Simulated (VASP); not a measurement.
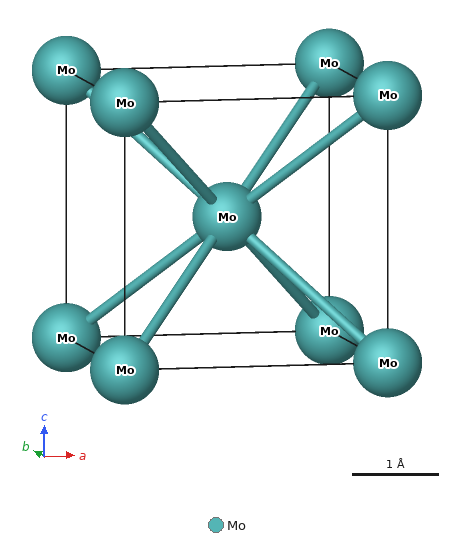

Figure 1. The structure as given in the input (ball-and-stick view of the cell 2 times as large as that of the calculation, set on its symmetry axes, seen slightly off an axis). Near neighbours in the crystal (not all of them lie inside the picture): Mo has 8 Mo at 2.74 Å.

Geometry relaxation, with input and output: Mo (part 1 of 2)

System: Mo (1 atom in the cell).
Method: Kohn-Sham DFT of a periodic cell, PBE, VASP PAW PBE potentials, recommended, no spin polarisation (VASP 6.6.1).

The structure derives from a Materials Project entry. It belongs to a series of runs on one base structure; here: xc = PBE.

## OSZICAR
```
N       E                     dE             d eps       ncg     rms          rms(c)
DAV:   1     0.100544695128E+03    0.10054E+03   -0.89482E+03  1592   0.145E+03
DAV:   2    -0.100086233588E+02   -0.11055E+03   -0.10689E+03  1728   0.364E+02
DAV:   3    -0.116088713985E+02   -0.16002E+01   -0.15867E+01  1824   0.429E+01
DAV:   4    -0.116131008782E+02   -0.42295E-02   -0.42287E-02  1755   0.264E+00
DAV:   5    -0.116131245160E+02   -0.23638E-04   -0.23636E-04  1809   0.191E-01    0.142E+01
RMM:   6    -0.110313114205E+02    0.58181E+00   -0.98933E-01  1584   0.103E+01    0.413E+00
RMM:   7    -0.109537156691E+02    0.77596E-01   -0.36703E-01  1584   0.564E+00    0.125E+00
RMM:   8    -0.109517728966E+02    0.19428E-02   -0.19666E-02  1584   0.167E+00    0.270E-01
RMM:   9    -0.109512902018E+02    0.48269E-03   -0.27196E-03  1584   0.541E-01    0.394E-02
RMM:  10    -0.109513011416E+02   -0.10940E-04   -0.58283E-04  1584   0.246E-01    0.484E-02
RMM:  11    -0.109512979712E+02    0.31703E-05   -0.42730E-05  1584   0.925E-02    0.317E-03
RMM:  12    -0.109512974702E+02    0.50103E-06   -0.51432E-06  1580   0.342E-02    0.378E-03
RMM:  13    -0.109512978347E+02   -0.36447E-06   -0.53295E-07  1309   0.102E-02    0.767E-04
RMM:  14    -0.109512978343E+02    0.32128E-09   -0.12266E-07  1048   0.474E-03
   1 F= -.10951298E+02 E0= -.10950017E+02  d E =-.109513E+02
       N       E                     dE             d eps       ncg     rms          rms(c)
DAV:   1    -0.110253796357E+02   -0.74082E-01   -0.19354E+00  1596   0.198E+01    0.319E+00
RMM:   2    -0.109533216077E+02    0.72058E-01   -0.14175E-01  1584   0.418E+00    0.577E-01
RMM:   3    -0.109478662916E+02    0.54553E-02   -0.38165E-02  1584   0.207E+00    0.604E-01
RMM:   4    -0.109487591088E+02   -0.89282E-03   -0.24970E-03  1584   0.632E-01    0.195E-01
RMM:   5    -0.109486277940E+02    0.13131E-03   -0.12000E-03  1595   0.445E-01    0.160E-02
RMM:   6    -0.109486391979E+02   -0.11404E-04   -0.15134E-04  1584   0.168E-01    0.258E-02
RMM:   7    -0.109486416785E+02   -0.24806E-05   -0.32539E-05  1596   0.695E-02    0.531E-02
RMM:   8    -0.109486398903E+02    0.17882E-05   -0.10013E-05  1584   0.455E-02    0.783E-03
RMM:   9    -0.109486390281E+02    0.86226E-06   -0.25379E-06  1579   0.209E-02    0.386E-03
RMM:  10    -0.109486389712E+02    0.56888E-07   -0.16282E-07  1021   0.585E-03
   2 F= -.10948639E+02 E0= -.10947424E+02  d E =0.265886E-02
       N       E                     dE             d eps       ncg     rms          rms(c)
DAV:   1    -0.109923504466E+02   -0.43711E-01   -0.10250E+00  1668   0.145E+01    0.210E+00
RMM:   2    -0.109539807498E+02    0.38370E-01   -0.77967E-02  1584   0.307E+00    0.432E-01
RMM:   3    -0.109513665455E+02    0.26142E-02   -0.19784E-02  1584   0.149E+00    0.371E-01
RMM:   4    -0.109517955961E+02   -0.42905E-03   -0.16526E-03  1584   0.491E-01    0.239E-01
RMM:   5    -0.109516985038E+02    0.97092E-04   -0.68070E-04  1584   0.332E-01    0.231E-02
RMM:   6    -0.109517082198E+02   -0.97159E-05   -0.91815E-05  1584   0.126E-01    0.900E-03
RMM:   7    -0.109517088173E+02   -0.59753E-06   -0.15175E-05  1597   0.451E-02    0.248E-02
RMM:   8    -0.109517111439E+02   -0.23266E-05   -0.44225E-06  1589   0.309E-02    0.662E-03
RMM:   9    -0.109517111174E+02    0.26497E-07   -0.92860E-07  1504   0.127E-02
   3 F= -.10951711E+02 E0= -.10950446E+02  d E =-.413283E-03
```

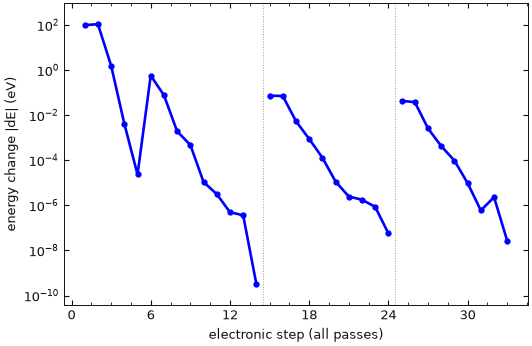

Figure 2. Convergence of the self-consistent field: energy change |dE| against the electronic step. Each stretch between dotted lines is the SCF of one geometry step of a relaxation. The 3 ionic steps take 9 to 14 electronic steps each. The density is held fixed in the first few steps, and dE rises again when its update begins.

## Parts of OUTCAR
```
PREC = Accurate
   ENCUT = 600
   EDIFF = 1E-7
   ISMEAR = -1
   LREAL = False
   LASPH = True
   NELM = 80
   ISIF = 3
   GGA = PE
   IBRION = 2
   NSW = 40
   EDIFFG = -0.01

 ion  position               nearest neighbor table
   1  0.000  0.000  0.000-

  LATTYP: Found a body centered cubic cell.
 ALAT       =     3.1676179438

  Lattice vectors:

 A1 = (  -1.5838089719,   1.5838089719,   1.5838089719)
 A2 = (   1.5838089719,  -1.5838089719,   1.5838089719)
 A3 = (   1.5838089719,   1.5838089719,  -1.5838089719)

Analysis of symmetry for initial positions (statically):
=====================================================================
 Subroutine PRICEL returns:
 Original cell was already a primitive cell.

 Routine SETGRP: Setting up the symmetry group for a
 body centered cubic supercell.

 Subroutine GETGRP returns: Found 48 space group operations
 (whereof 48 operations were pure point group operations)
 out of a pool of 48 trial point group operations.

The static configuration has the point symmetry O_h .

Analysis of symmetry for dynamics (positions and initial velocities):
=====================================================================
 Subroutine PRICEL returns:
 Original cell was already a primitive cell.

 Routine SETGRP: Setting up the symmetry group for a
 body centered cubic supercell.

 Subroutine GETGRP returns: Found 48 space group operations
 (whereof 48 operations were pure point group operations)
 out of a pool of 48 trial point group operations.

The dynamic configuration has the point symmetry O_h .

 Subroutine INISYM returns: Found 48 space group operations
 (whereof 48 operations are pure point group operations),
 and found     1 'primitive' translations

----------------------------------------------------------------------------------------

                                     Primitive cell

  volume of cell :      15.8916

  direct lattice vectors                    reciprocal lattice vectors
    -1.583808972  1.583808972  1.583808972     0.000000000  0.315694638  0.315694638
     1.583808972 -1.583808972  1.583808972     0.315694638  0.000000000  0.315694638
     1.583808972  1.583808972 -1.583808972     0.315694638  0.315694638  0.000000000

  length of vectors
     2.743237609  2.743237609  2.743237609     0.446459639  0.446459639  0.446459639

  position of ions in fractional coordinates (direct lattice)
     0.000000000  0.000000000  0.000000000

  ion indices of the primitive-cell ions
   primitive index   ion index
                 1           1

----------------------------------------------------------------------------------------

 KPOINTS: regular mesh

Automatic generation of k-mesh.
 Grid dimensions read from file:
 generate k-points for:   12   12   12

 Generating k-lattice:

  Cartesian coordinates                     Fractional coordinates (reciprocal lattice)
     0.000000000  0.026307886  0.026307886     0.083333333  0.000000000  0.000000000
     0.026307886  0.000000000  0.026307886     0.000000000  0.083333333  0.000000000
     0.026307886  0.026307886  0.000000000     0.000000000  0.000000000  0.083333333

  Length of vectors
     0.037204970  0.037204970  0.037204970

  Shift w.r.t. Gamma in fractional coordinates (k-lattice)
     0.000000000  0.000000000  0.000000000

 Subroutine IBZKPT returns following result:
 ===========================================

 Found     72 irreducible k-points:

 Following reciprocal coordinates:
            Coordinates               Weight
  0.000000  0.000000  0.000000      1.000000
  0.083333  0.000000  0.000000     12.000000
  0.166667  0.000000  0.000000     12.000000
  0.250000  0.000000  0.000000     12.000000
  0.333333  0.000000  0.000000     12.000000
  0.416667  0.000000  0.000000     12.000000
  0.500000  0.000000  0.000000      6.000000
  0.083333  0.083333  0.000000     24.000000
  0.166667  0.083333  0.000000     48.000000
  0.250000  0.083333  0.000000     48.000000
  0.333333  0.083333 -0.000000     48.000000
  0.416667  0.083333  0.000000     48.000000
  0.166667  0.166667  0.000000     24.000000
  0.250000  0.166667 -0.000000     48.000000
  0.333333  0.166667  0.000000     48.000000
  0.416667  0.166667  0.000000     24.000000
  0.250000  0.250000  0.000000     24.000000
  0.333333  0.250000  0.000000     48.000000
  0.333333  0.333333  0.000000      8.000000
  0.083333  0.083333  0.083333      8.000000
  0.166667  0.083333  0.083333     24.000000
  0.250000  0.083333  0.083333     24.000000
  0.333333  0.083333  0.083333     24.000000
  0.416667  0.083333  0.083333     12.000000
 [... further k-points ...]
   k-points           NKPTS =     72   k-points in BZ     NKDIM =     72   number of bands    NBANDS=     11
   number of dos      NEDOS =    301   number of ions     NIONS =      1
   total plane-waves  NPLWV =  13824
   dimension x,y,z NGX =    24 NGY =   24 NGZ =   24
   dimension x,y,z NGXF=    48 NGYF=   48 NGZF=   48
   ions per type =               1
   NGX,Y,Z   is equivalent  to a cutoff of  14.54, 14.54, 14.54 a.u.
   NGXF,Y,Z  is equivalent  to a cutoff of  29.09, 29.09, 29.09 a.u.
 SYSTEM =  unknown system
   PREC   = accura    normal or accurate (medium, high low for compatibility)
   ISTART =      0    job   : 0-new  1-cont  2-samecut
   ICHARG =      2    charge: 1-file 2-atom 10-const
   ISPIN  =      1    spin polarized calculation?
   LNONCOLLINEAR =      F non collinear calculations
   LSORBIT =      F    spin-orbit coupling
   LASPH  =      T    aspherical Exc in radial PAW
   ENCUT  =  600.0 eV  44.10 Ry    6.64 a.u.   5.48  5.48  5.48*2*pi/ulx,y,z
   NELM   =     80;   NELMIN=  2; NELMDL= -5     # of ELM steps
   EDIFF  = 0.1E-06   stopping-criterion for ELM
   LREAL  =      F    real-space projection
   EDIFFG = -.1E-01   stopping-criterion for IOM
   NSW    =     40    number of steps for IOM
   IBRION =      2    ionic relax: 0-MD 1-quasi-New 2-CG
   NFREE  =      1    steps in history (QN), initial steepest desc. (CG)
   ISIF   =      3    stress and relaxation
   ISYM   =      2    0-nonsym 1-usesym 2-fastsym
   POTIM  = 0.5000    time-step for ionic-motion
   TEBEG  =    0.0;   TEEND  =   0.0 temperature during run
   PSTRESS=    0.0 pullay stress
   NELECT =      14.0000    total number of electrons
   NUPDOWN=      -1.0000    fix difference up-down
   EMIN   =  10.00;   EMAX   =-10.00  energy-range for DOS
   EFERMI =   0.00;   METHOD = LEGACY
   ISMEAR =    -1;   SIGMA  =   0.05  broadening in eV -4-tet -1-fermi 0-gaus
   EFERMI_NEDOS =   21; number of points for ismear=-14 and -15
   IALGO  =     68    algorithm
   IMIX   =      4    mixing-type and parameters
     AMIX     =   0.40;   BMIX     =  1.00
     AMIX_MAG =   1.60;   BMIX_MAG =  1.00
  volume/ion in A,a.u.               =      15.89       107.24
  Fermi-wavevector in a.u.,A,eV,Ry     =   1.569380  2.965698 33.510508  2.462953
  Thomas-Fermi vector in A             =   2.671271
   LORBIT       =      0    0 simple, 1 ext, 2 COOP (PROOUT), +10 PAW based schemes
   GGA     = PE    functional components
   LHFCALC =     F    Hartree Fock is set to
   AEXX    =    0.0000 exact exchange contribution
   IVDW    =     0    specifies the selected vdW correction
   LEPSILON=     F    determine dielectric tensor
   LRPA    =     F    only Hartree local field effects (RPA)
 conjugate gradient relaxation of ions
 non-spin polarized calculation
 RMM-DIIS sequential band-by-band and
  energy-cutoff  :      600.00
  volume of cell :       15.89
 maximum number of plane-waves:       555
 NGX is ok and might be reduce to    24
   NGX = 11   NGY = 11   NGZ = 11

--------------------------------------- Ionic step        1  -------------------------------------------

 number of electron      14.0000002 magnetization

 Free energy of the ion-electron system (eV)
  ---------------------------------------------------
  ext. energy  EPLUGINS =         0.00000000
  ---------------------------------------------------
  free energy    TOTEN  =       -10.95129783 eV

  energy without entropy =      -10.94873611  energy(sigma->0) =      -10.95001697

------------------------ aborting loop because EDIFF is reached ----------------------------------------
```

Command: `mpirun -np 1 vasp_std > vasp.out`.
